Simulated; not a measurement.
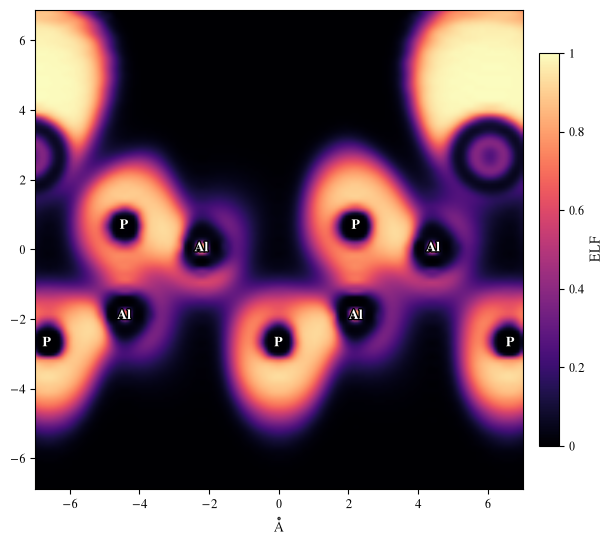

Figure. MgAl8P8 (slab). Electron localisation function on the (110) plane of the calculation cell, a cut from vacuum to vacuum.

A point of a scan over the structure, not its minimum; not relaxed (largest force 0.7 eV/Å); PAW files of the earlier set (soft_1).

Level of theory: DFT LDA, scalar-relativistic, plane waves, PAW.

### What does the map show?

The plane passes through P and Al nuclei.
Atoms just off the plane (Mg, 0.3 Å away) can leave unmarked features too.
Al–P (2.31 Å): the ELF peaks at about 0.90 between the atoms.
Al–P (2.35 Å): the ELF peaks at about 0.90 between the atoms.
Al–P (2.59 Å): the ELF peaks at about 0.75 in the valence shell of P, 0.9 Å from its nucleus, and is about 0.75 at the midpoint.
The ELF also peaks beside P, away from the bonds: lone-pair regions.

### Metal or insulator at this level of theory?

It is gapless in this calculation (a metal or semimetal).

The LDA relaxation behind this (17 atoms in its input) took 1.9 min of wall time on one thread of AMD EPYC 9R45 (Zen 5), with a peak memory of 1.3 GiB. The host was shared with other jobs. The program was a development build.
